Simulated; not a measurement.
System: MoS₂, space group R3m (No. 160).

Structure:
```
CELL_PARAMETERS angstrom
1.57647 0.91018 5.99653
-1.57647 0.91018 5.99653
0.00000 -1.82036 5.99653
ATOMIC_POSITIONS crystal
Mo 0.00002 0.00002 0.00002
S 0.75356 0.75356 0.75356
S 0.57972 0.57972 0.57972
```

Displacement pattern for amplitude 1 (x, y, z for each atom, in the order of the cell):
| atom | x | y | z |
| --- | --- | --- | --- |
| Mo1 | 0.00 | −0.67 | 0.00 |
| S2 | 0.00 | 1.00 | 0.00 |
| S3 | 0.00 | 1.00 | 0.00 |

Computed with an electronic-structure code: a normal mode of the cell frozen into a crystal at growing amplitude, by plane-wave density functional theory with PAW datasets, free energies less that of the undisturbed cell; scalar-relativistic. Level: PBE with D3(BJ), no spin polarisation.

- wave cutoff: 420 eV
- k mesh: 12×12×12
- occupations: Gaussian
- smearing width: 0.05 eV
- k shift: (0, 0, 0) (mesh steps)
- start: relaxed

Describe the result: the energy change against mode amplitude. The mode amplitude takes the values −0.3000, −0.2250, −0.1500, −0.0750, 0.0000, 0.0750, 0.1500, 0.2250, 0.2625, 0.3000 Å.

The energy rises on both sides of the starting structure, which is therefore a minimum along this path. The energy change is 2049.2 meV/cell at mode amplitude −0.3000 Å and 2488.2 meV/cell at 0.3000 Å; the lowest computed point is at mode amplitude 0.0000 Å (0.0 meV/cell), in a single well. The harmonic force constant k (E = k x²/2 near the start) is 56 eV/Å². The phonon wavenumber is 380 cm⁻¹.

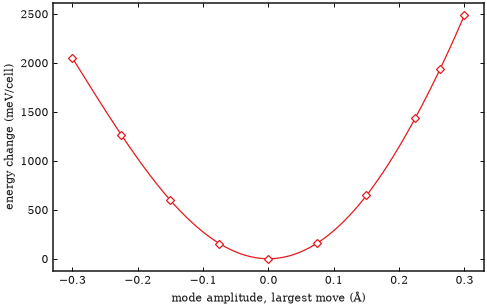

Limits of the calculation: gap closes along the scan on a mesh chosen for the insulator.

Run times: 10 of the runs behind this (PBE+D3(BJ) single point; inputs of 3 atoms) needed 6.6 to 44 s of wall time each (median 41 s), on 1 to 2 threads of Intel Xeon 6975P-C (Granite Rapids) or Intel Xeon at 2.5 GHz (Skylake/Cascade Lake). Launch command of the longest: `dft run input.yaml --threads 2 --pin off --max-ram 5120MiB --backend cpu --events-out ev --progress --plain --runs-dir out`. The hosts were shared, and the program was a development build.
